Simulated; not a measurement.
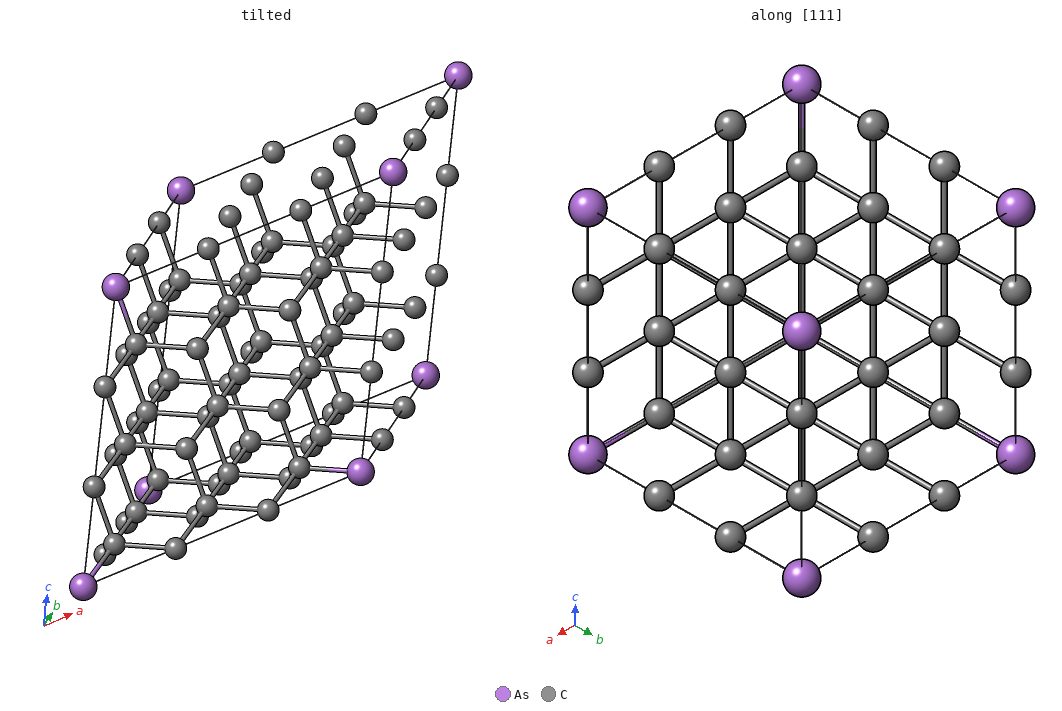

An orthographic ball-and-stick view of the structure, slightly off an axis and along [111]. Thin lines show the simulation cell, with boundary atoms drawn in all their periodic places. Cell: a = 7.566 Å, b = 7.566 Å, c = 7.566 Å, α = 60.00°, β = 60.00°, γ = 60.00°.

- The formula is AsC₅₃.
- Space group F-43m (No. 216), lattice face-centred cubic.
- The cell comprises 1 formula unit: 1 As, 53 C.
- Each As atom has four C in a tetrahedral arrangement at about 1.5 Å around it.
- Numbers of contacts at bonding distance: C 4.
- The bonds build a three-dimensional framework.

It goes back to a measured structure from the Crystallography Open Database, repeated into a supercell with a point defect put in. Earlier steps of the study may have refined or changed the cell and positions. It was run through an electronic-structure code as a DFT input.

At this level of theory the cell isn't at rest (compressed, at 26 GPa and force components up to 9.8 eV/Å), so its distances can differ from those at equilibrium, the more so the softer the solid.

Timing: the run behind this (54 atoms in its input) took 97 s of wall time on one thread of Arm Neoverse V2, with a peak memory of 0.89 GiB. Launch command: `dft run input.yaml --threads 1 --pin off --max-ram 3072MiB --backend cpu --events-out ev --progress --plain --runs-dir out`. The host was shared with other jobs. The program was a development build.
